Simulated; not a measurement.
## Geometry relaxation of C₈O (part 1 of 2)

The run: geometry relaxation of C₈O (slab, 9 atoms in the cell). Method and program: DFT PBE+D3(BJ), scalar-relativistic, plane waves, PAW, no spin polarisation.

The structure derives from a Materials Project entry. The input holds or restrains some coordinates. It belongs to a series of runs on one base structure; here: O put at a bridge C-C site.

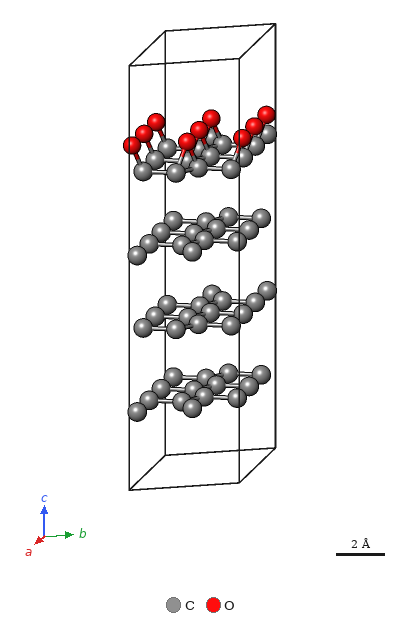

*The structure as given in the input (ball-and-stick view of the 3 × 2 repeat of the cell, with the vacuum cut short, seen slightly off an axis). An atom can appear more than once, as a periodic image.*

Near neighbours in the periodic cell (some may lie outside the picture): C has 3 C at 1.42 Å; C has 3 C at 1.42 Å and 1 O at 1.43 Å; O has 2 C at 1.43 Å.

### The input
```yaml
crystal:
  lattice:
    - [2.4655379958, 0.0, 0.0]
    - [-1.2327689979, 2.1341461202, 0.0]
    - [0.0, 0.0, 29.1985170553]
  atoms:
    - { symbol: C, position: [0.0833101793, 0.1666203587, 0.2911106747] }
    - { symbol: C, position: [0.4166898206, 0.8333796413, 0.2911106747] }
    - { symbol: C, position: [0.5833101794, 0.1666203587, 0.4075389574] }
    - { symbol: C, position: [0.9166898206, 0.8333796413, 0.4075389574] }
    - { symbol: C, position: [0.0833101793, 0.1666203587, 0.5239644132] }
    - { symbol: C, position: [0.4166898206, 0.8333796413, 0.5239644132] }
    - { symbol: C, position: [0.5833101794, 0.1666203587, 0.640392696] }
    - { symbol: C, position: [0.9166898206, 0.8333796413, 0.640392696] }
    - { symbol: O, position: [0.75, 1.0, 0.6828606062] }
basis:
  ecutwfc: 420
kpoints:
  mp_grid: { grid: [12, 12, 1] }
hamiltonian:
  xc: pbe
  dispersion: d3bj
scf:
  occupations: { method: gaussian, width: 0.1 }
output:
  forces: true
  eigenvalues: true
  write_density: true
  write_potential: true
  elf: true
  volumetric_format: npy
relax:
  adjacent_minimum: "off"
  f_tol: 0.03
  max_steps: 70
  constraints: [{ sites: [0, 1, 2, 3] }]
efield:
  axis: 3
  dipole_correction: true
  ramp_width: 0.04
```

Run as:
```bash
dft run input.yaml --threads 2 --pin off --max-ram 5120MiB --backend cpu --events-out ev --progress --plain --runs-dir out
```

### What the program printed
```
Engine: dft, x86_64-unknown-linux-gnu
Pseudopotentials: kind: paw
Pseudopotential: C, paw, valence charge 4, recommended cutoff 420 eV (normal), C.paw
Pseudopotential: O, paw, valence charge 6, recommended cutoff 420 eV (normal), O.paw
Functional definition: PBE
  parameter kappa = 0.804
  parameter beta = 0.06672455060314922
  exchange = pbe_x(kappa = kappa, mu = beta*pi^2/3)
  correlation = pbe_c(beta = beta)
Crystal: 9 atoms, lattice volume = 153.637 Å³
Basis set: ecut = 420 eV, 2887 PW (Γ), exchange–correlation on 36×36×400 points (8 copies of the dense FFT grid, shifted against one another)
Bands: 28, of which v1, the nominal top of the filled ones, is band 19 counted from 1 (18 counted from 0)
Symmetry: 2 space group operations
Space group: P2 (ITA 3), of the structure as read, at distance tolerance 5.4e-5 Å
k-points: 74 of 144
Non-local potential: C, projectors of the file, l = 0: 2, l = 1: 2, l = 2: 1
Non-local potential: O, projectors of the file, l = 0: 2, l = 1: 2, l = 2: 1
PAW form: soft (Blöchl's): semilocal exchange-correlation on the pseudo side does not see the compensation charge
PAW one-centre angular grid: C, 110 points (default); XC on 64 Gauss nodes
PAW one-centre angular grid: O, 110 points (default); XC on 64 Gauss nodes
Initial density: superposition of atomic densities (neutral atoms: chi_scale 0, normalization atom), corrected by the library's trained network
Initial wavefunctions: pseudopotential atomic-orbital guess
Functional: x = pbe(κ = 0.804, μ = 0.2195149727645171), c = pbe(β = 0.06672455060314922)
SCF iter   1: F=—  HF=-2572.533612 eV  |F-HF|=—  |Δ(HF+E_count)|=         —  Δρ=1.26e-2  dr2=1.31e0  ethr=1.77e-3  p=-0.211 e·Å  D=-2.49e-1 V/Å  ΔV_dip=7.26 eV  dr2_dipole=6.58e-1  V_vac-E_F(+/−)=10.79/3.53 eV  ⟨swp⟩=9.8  Hψ=14060  notcnv=0  defer=45
efield: sawtooth ramp at fractional position 0.9670 (placed from the atoms, in the widest stretch of the axis that holds none; the zero of the levels goes with the place), width 0.0400; the density the first Hamiltonian is built on has a dipole p = -0.211 e·Å; the dipole correction subtracts the counter field D = -2.49e-1 V/Å, which shifts the + side's vacuum level by +7.26 eV against the − side's; the planar-averaged density in the ramp window peaks in size at 3.3e-5 e/Å³
preconditioner: auto → LDOS  [insulator: Δε(μ)=0.114 eV  Ē_g=15.797 eV  σ=0.100 eV  W_gap=0.51  n_scr=20 (ndim 8)  ℏωp=18.5 eV  f_vac=0.503  D(μ)=0.66/eV (n_scr^D=8)  ε∞_Penn≈2.4  β→1.0]
SCF iter   2: F=—  HF=-2572.491124 eV  |F-HF|=—  |Δ(HF+E_count)|=   4.25e-2  Δρ=1.33e-2  dr2=6.91e-1  ethr=1.77e-3  p=-0.062 e·Å  D=-7.33e-2 V/Å  ΔV_dip=2.14 eV  dr2_dipole=5.51e-3  V_vac-E_F(+/−)=6.17/4.03 eV  ⟨swp⟩=3.8  Hψ=4375  notcnv=0  defer=270
SCF iter   3: F=—  HF=-2572.371342 eV  |F-HF|=—  |Δ(HF+E_count)|=   1.20e-1  Δρ=2.72e-3  dr2=1.09e-1  ethr=1.77e-3  p=-0.082 e·Å  D=-9.67e-2 V/Å  ΔV_dip=2.82 eV  dr2_dipole=3.52e-2  V_vac-E_F(+/−)=7.12/4.30 eV  ⟨swp⟩=2.9  Hψ=3626  notcnv=0  defer=278
SCF iter   4: F=—  HF=-2572.359832 eV  |F-HF|=—  |Δ(HF+E_count)|=   1.15e-2  Δρ=1.15e-3  dr2=4.27e-3  ethr=2.87e-4  p=-0.092 e·Å  D=-1.09e-1 V/Å  ΔV_dip=3.17 eV  dr2_dipole=2.04e-3  V_vac-E_F(+/−)=7.45/4.27 eV  ⟨swp⟩=2.1  Hψ=3052  notcnv=0  defer=274
SCF iter   5: F=—  HF=-2572.360182 eV  |F-HF|=—  |Δ(HF+E_count)|=   3.50e-4  Δρ=3.38e-4  dr2=7.30e-4  ethr=1.12e-5  p=-0.087 e·Å  D=-1.02e-1 V/Å  ΔV_dip=2.99 eV  dr2_dipole=3.35e-4  V_vac-E_F(+/−)=7.30/4.31 eV  ⟨swp⟩=2.0  Hψ=2492  notcnv=0  defer=274
SCF iter   6: F=—  HF=-2572.360347 eV  |F-HF|=—  |Δ(HF+E_count)|=   1.65e-4  Δρ=1.62e-4  dr2=6.11e-5  ethr=1.92e-6  p=-0.087 e·Å  D=-1.03e-1 V/Å  ΔV_dip=3.00 eV  dr2_dipole=2.64e-5  V_vac-E_F(+/−)=7.29/4.28 eV  ⟨swp⟩=1.4  Hψ=1910  notcnv=0  defer=274
SCF iter   7: F=-2572.360377 eV  HF=-2572.360386 eV  |F-HF|=9.11e-6  |Δ(HF+E_count)|=   3.95e-5  Δρ=7.60e-5  dr2=1.92e-5  ethr=5.92e-8  p=-0.087 e·Å  D=-1.02e-1 V/Å  ΔV_dip=2.99 eV  dr2_dipole=8.27e-6  V_vac-E_F(+/−)=7.28/4.29 eV  ⟨swp⟩=27.4  Hψ=24564  notcnv=0
SCF 1 converged in 7 iterations: F = -2572.360377 eV  dr2 = 1.92e-5
  Residual-converged pass: ⟨swp⟩=1.0  Hψ=2369  notcnv=0  max |occ|·‖R‖ = 7.0e-9 eV (tolerance 1.0e-8 eV)  dr2=1.92e-5  dr2_onsite=2.77e-7  max |Δocc| = 2.0e-10
  greatest PAW one-centre occupation: 0.887 electrons in one spin orbital (limit 2), on the O atom at site 8 (counted from 0), in its partial waves of l = 0
relax step   1: F+E_penalty+E_count = -2572.36037713 eV  Δ(F+E_penalty+E_count) = +0.000e0 eV  max|allowed force component| = 9.306e-1 eV/Å  Δτ_max = 0.0000 Å  (7 SCF iters, dr2 threshold 2.25e-5 eV, accepted)
Initial density: handed on by an earlier stage of this run
Initial wavefunctions: those handed on with the density
iter 1 solved again at ethr=3.23e-4 eV; its pass at ethr=3.10e-3 eV (dr2=1.23e-1 eV) is discarded
SCF iter   1: F=—  HF=-2572.397385 eV  |F-HF|=—  |Δ(HF+E_count)|=         —  Δρ=1.10e-2  dr2=1.22e-1  ethr=3.23e-4  p=-0.087 e·Å  D=-1.02e-1 V/Å  ΔV_dip=2.99 eV  dr2_dipole=4.90e-3  V_vac-E_F(+/−)=7.32/4.33 eV  ⟨swp⟩=1.1  Hψ=8319  notcnv=0  defer=315
efield: sawtooth ramp at fractional position 0.9670 (handed on by an earlier solve), width 0.0400; the density the first Hamiltonian is built on has a dipole p = -0.087 e·Å; the dipole correction subtracts the counter field D = -1.02e-1 V/Å, which shifts the + side's vacuum level by +2.99 eV against the − side's; the planar-averaged density in the ramp window peaks in size at 2.7e-6 e/Å³
preconditioner: auto → LDOS  [insulator: Δε(μ)=0.172 eV  Ē_g=15.926 eV  σ=0.100 eV  W_gap=0.67  n_scr=20 (ndim 8)  ℏωp=18.5 eV  f_vac=0.506  D(μ)=0.59/eV (n_scr^D=6)  ε∞_Penn≈2.3  β→1.0]
SCF iter   2: F=—  HF=-2572.416357 eV  |F-HF|=—  |Δ(HF+E_count)|=   1.90e-2  Δρ=5.74e-3  dr2=1.78e-1  ethr=3.21e-4  p=-0.082 e·Å  D=-9.66e-2 V/Å  ΔV_dip=2.82 eV  dr2_dipole=3.33e-4  V_vac-E_F(+/−)=7.12/4.30 eV  ⟨swp⟩=3.1  Hψ=3851  notcnv=0  defer=315
SCF iter   3: F=—  HF=-2572.367309 eV  |F-HF|=—  |Δ(HF+E_count)|=   4.90e-2  Δρ=1.31e-3  dr2=3.61e-3  ethr=3.21e-4  p=-0.087 e·Å  D=-1.02e-1 V/Å  ΔV_dip=2.98 eV  dr2_dipole=5.25e-6  V_vac-E_F(+/−)=7.27/4.28 eV  ⟨swp⟩=2.5  Hψ=3278  notcnv=0  defer=317
SCF iter   4: F=—  HF=-2572.366663 eV  |F-HF|=—  |Δ(HF+E_count)|=   6.46e-4  Δρ=3.39e-4  dr2=2.85e-4  ethr=9.50e-6  p=-0.087 e·Å  D=-1.02e-1 V/Å  ΔV_dip=2.97 eV  dr2_dipole=5.18e-5  V_vac-E_F(+/−)=7.27/4.29 eV  ⟨swp⟩=2.1  Hψ=3436  notcnv=0  defer=316
SCF iter   5: F=-2572.366638 eV  HF=-2572.366637 eV  |F-HF|=1.26e-6  |Δ(HF+E_count)|=   2.58e-5  Δρ=8.84e-5  dr2=1.82e-5  ethr=1.42e-7  p=-0.086 e·Å  D=-1.02e-1 V/Å  ΔV_dip=2.97 eV  dr2_dipole=4.46e-6  V_vac-E_F(+/−)=7.26/4.29 eV  ⟨swp⟩=24.2  Hψ=24686  notcnv=0
SCF 2 converged in 5 iterations: F = -2572.366638 eV  dr2 = 1.82e-5
relax step   2: F+E_penalty+E_count = -2572.36663822 eV  Δ(F+E_penalty+E_count) = -6.261e-3 eV  max|allowed force component| = 4.916e-1 eV/Å  Δτ_max = 0.0602 Å  (5 SCF iters, dr2 threshold 5.41e-5 eV, accepted)
SCF iter   1: F=—  HF=-2572.392046 eV  |F-HF|=—  |Δ(HF+E_count)|=         —  Δρ=7.63e-3  dr2=7.76e-2  ethr=1.86e-3  p=-0.086 e·Å  D=-1.02e-1 V/Å  ΔV_dip=2.97 eV  dr2_dipole=3.51e-3  V_vac-E_F(+/−)=7.24/4.27 eV  ⟨swp⟩=3.9  Hψ=5329  notcnv=0  defer=319
efield: sawtooth ramp at fractional position 0.9670 (handed on by an earlier solve), width 0.0400; the density the first Hamiltonian is built on has a dipole p = -0.086 e·Å; the dipole correction subtracts the counter field D = -1.02e-1 V/Å, which shifts the + side's vacuum level by +2.97 eV against the − side's; the planar-averaged density in the ramp window peaks in size at 3.0e-6 e/Å³
preconditioner: auto → LDOS  [metal: Δε(μ)=0.075 eV  Ē_g=15.931 eV  σ=0.100 eV  W_gap=0.37  n_scr=20 (ndim 8)  ℏωp=18.5 eV  f_vac=0.505  D(μ)=0.63/eV (n_scr^D=8)  β→1.0]
SCF iter   2: F=—  HF=-2572.407793 eV  |F-HF|=—  |Δ(HF+E_count)|=   1.57e-2  Δρ=4.89e-3  dr2=1.37e-1  ethr=2.04e-4  p=-0.087 e·Å  D=-1.02e-1 V/Å  ΔV_dip=2.98 eV  dr2_dipole=1.73e-3  V_vac-E_F(+/−)=7.26/4.28 eV  ⟨swp⟩=2.8  Hψ=4435  notcnv=0  defer=324
SCF iter   3: F=—  HF=-2572.370305 eV  |F-HF|=—  |Δ(HF+E_count)|=   3.75e-2  Δρ=6.61e-4  dr2=8.16e-4  ethr=2.04e-4  p=-0.085 e·Å  D=-1.00e-1 V/Å  ΔV_dip=2.93 eV  dr2_dipole=1.55e-4  V_vac-E_F(+/−)=7.23/4.30 eV  ⟨swp⟩=2.4  Hψ=3164  notcnv=0  defer=324
SCF iter   4: F=—  HF=-2572.370152 eV  |F-HF|=—  |Δ(HF+E_count)|=   1.53e-4  Δρ=2.58e-4  dr2=1.32e-4  ethr=2.15e-6  p=-0.086 e·Å  D=-1.01e-1 V/Å  ΔV_dip=2.96 eV  dr2_dipole=3.53e-5  V_vac-E_F(+/−)=7.24/4.29 eV  ⟨swp⟩=2.1  Hψ=3423  notcnv=0  defer=322
SCF iter   5: F=—  HF=-2572.370144 eV  |F-HF|=—  |Δ(HF+E_count)|=   7.29e-6  Δρ=1.09e-4  dr2=2.33e-5  ethr=3.47e-7  p=-0.086 e·Å  D=-1.01e-1 V/Å  ΔV_dip=2.96 eV  dr2_dipole=9.29e-6  V_vac-E_F(+/−)=7.24/4.29 eV  ⟨swp⟩=2.0  Hψ=2291  notcnv=0  defer=322
SCF iter   6: F=-2572.370141 eV  HF=-2572.370143 eV  |F-HF|=1.68e-6  |Δ(HF+E_count)|=   1.60e-6  Δρ=3.14e-5  dr2=2.41e-6  ethr=3.97e-8  p=-0.086 e·Å  D=-1.01e-1 V/Å  ΔV_dip=2.95 eV  dr2_dipole=4.42e-7  V_vac-E_F(+/−)=7.24/4.29 eV  ⟨swp⟩=24.0  Hψ=22236  notcnv=0
SCF 3 converged in 6 iterations: F = -2572.370141 eV  dr2 = 2.41e-6
relax step   3: F+E_penalty+E_count = -2572.37014112 eV  Δ(F+E_penalty+E_count) = -3.503e-3 eV  max|allowed force component| = 3.689e-2 eV/Å  Δτ_max = 0.0582 Å  (6 SCF iters, dr2 threshold 1.51e-5 eV, accepted)
SCF iter   1: F=—  HF=-2572.370624 eV  |F-HF|=—  |Δ(HF+E_count)|=         —  Δρ=1.63e-3  dr2=1.81e-3  ethr=5.86e-5  p=-0.086 e·Å  D=-1.01e-1 V/Å  ΔV_dip=2.95 eV  dr2_dipole=1.32e-4  V_vac-E_F(+/−)=7.25/4.30 eV  ⟨swp⟩=2.0  Hψ=4901  notcnv=0  defer=205
efield: sawtooth ramp at fractional position 0.9670 (handed on by an earlier solve), width 0.0400; the density the first Hamiltonian is built on has a dipole p = -0.086 e·Å; the dipole correction subtracts the counter field D = -1.01e-1 V/Å, which shifts the + side's vacuum level by +2.95 eV against the − side's; the planar-averaged density in the ramp window peaks in size at 2.1e-6 e/Å³
preconditioner: auto → LDOS  [insulator: Δε(μ)=0.123 eV  Ē_g=15.927 eV  σ=0.100 eV  W_gap=0.54  n_scr=20 (ndim 8)  ℏωp=18.5 eV  f_vac=0.506  D(μ)=0.61/eV (n_scr^D=6)  ε∞_Penn≈2.3  β→1.0]
SCF iter   2: F=—  HF=-2572.370678 eV  |F-HF|=—  |Δ(HF+E_count)|=   5.46e-5  Δρ=6.16e-4  dr2=1.73e-3  ethr=4.77e-6  p=-0.085 e·Å  D=-1.00e-1 V/Å  ΔV_dip=2.93 eV  dr2_dipole=6.83e-5  V_vac-E_F(+/−)=7.22/4.29 eV  ⟨swp⟩=2.1  Hψ=4136  notcnv=0  defer=223
SCF iter   3: F=—  HF=-2572.370241 eV  |F-HF|=—  |Δ(HF+E_count)|=   4.37e-4  Δρ=1.93e-4  dr2=1.29e-4  ethr=4.54e-6  p=-0.086 e·Å  D=-1.01e-1 V/Å  ΔV_dip=2.95 eV  dr2_dipole=1.25e-6  V_vac-E_F(+/−)=7.24/4.29 eV  ⟨swp⟩=2.0  Hψ=2804  notcnv=0  defer=223
SCF iter   4: F=—  HF=-2572.370226 eV  |F-HF|=—  |Δ(HF+E_count)|=   1.52e-5  Δρ=5.02e-5  dr2=6.25e-6  ethr=3.40e-7  p=-0.086 e·Å  D=-1.01e-1 V/Å  ΔV_dip=2.95 eV  dr2_dipole=3.66e-7  V_vac-E_F(+/−)=7.24/4.29 eV  ⟨swp⟩=2.0  Hψ=2588  notcnv=0  defer=223
SCF iter   5: F=—  HF=-2572.370201 eV  |F-HF|=—  |Δ(HF+E_count)|=   2.49e-5  Δρ=1.22e-5  dr2=1.52e-7  ethr=1.65e-8  p=-0.086 e·Å  D=-1.01e-1 V/Å  ΔV_dip=2.95 eV  dr2_dipole=2.15e-8  V_vac-E_F(+/−)=7.24/4.29 eV  ⟨swp⟩=2.4  Hψ=2925  notcnv=0  defer=223
iter 6 did not close the SCF: its close was put off until two iterations running show no level that it waits for move by more than its bar (scf_convergence_deferred on its scf_iter line)
SCF iter   6: F=-2572.370203 eV  HF=-2572.370202 eV  |F-HF|=5.94e-7  |Δ(HF+E_count)|=   1.31e-6  Δρ=3.79e-6  dr2=1.93e-8  ethr=2.63e-10  p=-0.086 e·Å  D=-1.01e-1 V/Å  ΔV_dip=2.95 eV  dr2_dipole=3.24e-9  V_vac-E_F(+/−)=7.24/4.29 eV  ⟨swp⟩=18.8  Hψ=18828  notcnv=0
iter 7 did not close the SCF: its close was put off until two iterations running show no level that it waits for move by more than its bar (scf_convergence_deferred on its scf_iter line)
SCF iter   7: F=-2572.370203 eV  HF=-2572.370203 eV  |F-HF|=1.51e-7  |Δ(HF+E_count)|=   4.57e-7  Δρ=1.15e-6  dr2=1.71e-9  ethr=5.07e-11  p=-0.086 e·Å  D=-1.01e-1 V/Å  ΔV_dip=2.95 eV  dr2_dipole=6.43e-10  V_vac-E_F(+/−)=7.24/4.29 eV  ⟨swp⟩=11.5  Hψ=14850  notcnv=0
SCF iter   8: F=-2572.370203 eV  HF=-2572.370203 eV  |F-HF|=3.20e-8  |Δ(HF+E_count)|=   1.21e-7  Δρ=4.44e-7  dr2=1.61e-10  ethr=4.50e-12  p=-0.086 e·Å  D=-1.01e-1 V/Å  ΔV_dip=2.95 eV  dr2_dipole=1.16e-11  V_vac-E_F(+/−)=7.24/4.29 eV  ⟨swp⟩=10.1  Hψ=13554  notcnv=0
SCF 4 converged in 8 iterations: F = -2572.370203 eV  dr2 = 1.61e-10
relax step   4: F+E_penalty+E_count = -2572.37020297 eV  Δ(F+E_penalty+E_count) = -6.185e-5 eV  max|allowed force component| = 1.110e-2 eV/Å  Δτ_max = 0.0080 Å  (8 SCF iters, accepted)
```

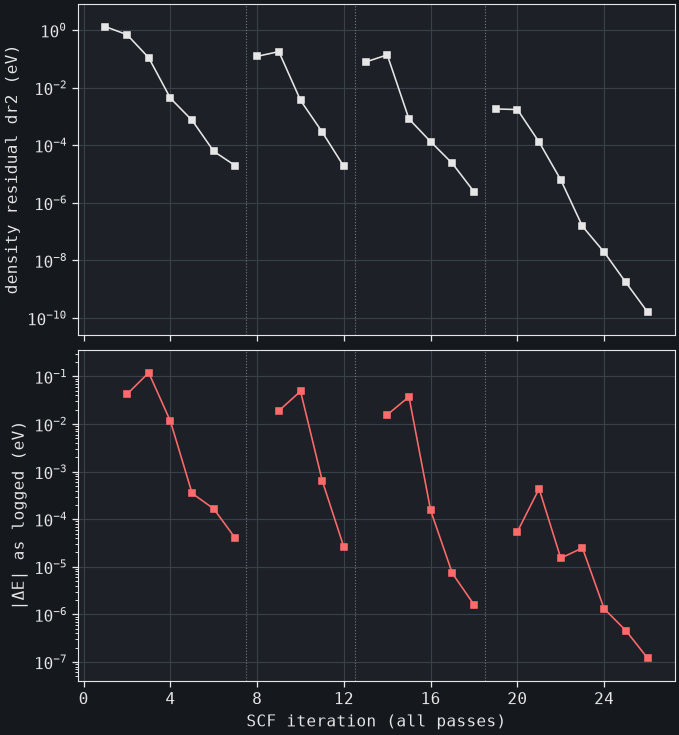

*Convergence of the self-consistent field: density residual dr2 and size of the energy change against the SCF iteration. The dotted lines part the SCF passes of the relaxation: geometry steps, rejected trials and re-solves on a re-selected basis.*

The passes take 7, 5, 6 and 8 iterations.

Cost: the PBE+D3(BJ) relaxation behind this (9 atoms in its input) took 70 s of wall time on 2 threads of Intel Xeon Platinum 8259CL (Skylake/Cascade Lake), with a peak memory of 0.63 GiB. The host was shared with other jobs. The program was a development build.
